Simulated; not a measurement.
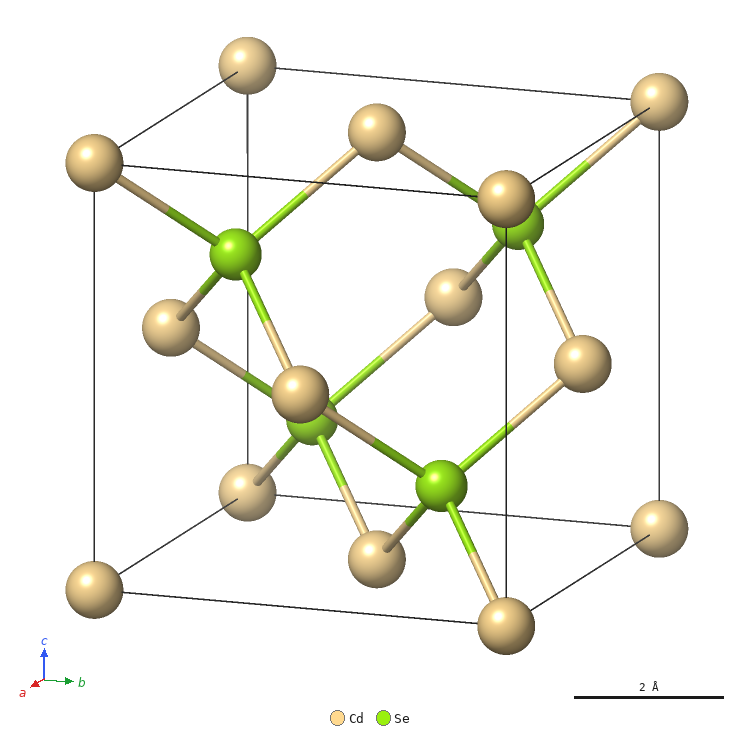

Shown here is a ball-and-stick view of the crystal, taken slightly off an axis. Thin lines show the conventional unit cell, with boundary atoms drawn in all their periodic places.

Edges and angles: a = 5.93 Å, b = 5.93 Å, c = 5.93 Å, α = 90.00°, β = 90.00°, γ = 90.00°.

The bonds drawn are Cd–Se up to 3.23 Å (cut-off distances).

Which compound is drawn?

Answer. CdSe. The cell holds 4 Cd, 4 Se, counting shared atoms by their share.

Which known structure type is this?

Answer. Zinc blende (sphalerite type).

In how many dimensions do the bonds extend?

Answer. The bonds build a three-dimensional framework.

The model was built from a structure listed in the Materials Project. The cell was then strained or its atoms displaced on purpose. The program was used for an electronic-structure calculation on it.

At this level of theory the cell isn't at rest (compressed, at 8 GPa), so its distances can differ from those at equilibrium, the more so the softer the solid.

Timing: the PBE single point behind this (2 atoms in its input) took 7.5 s on one thread (processor not recorded). Command: `dft run input.yaml --threads 1 --pin off --max-ram 1331MiB --backend cpu --events-out ev --progress --plain --runs-dir out`. The program was a development build.
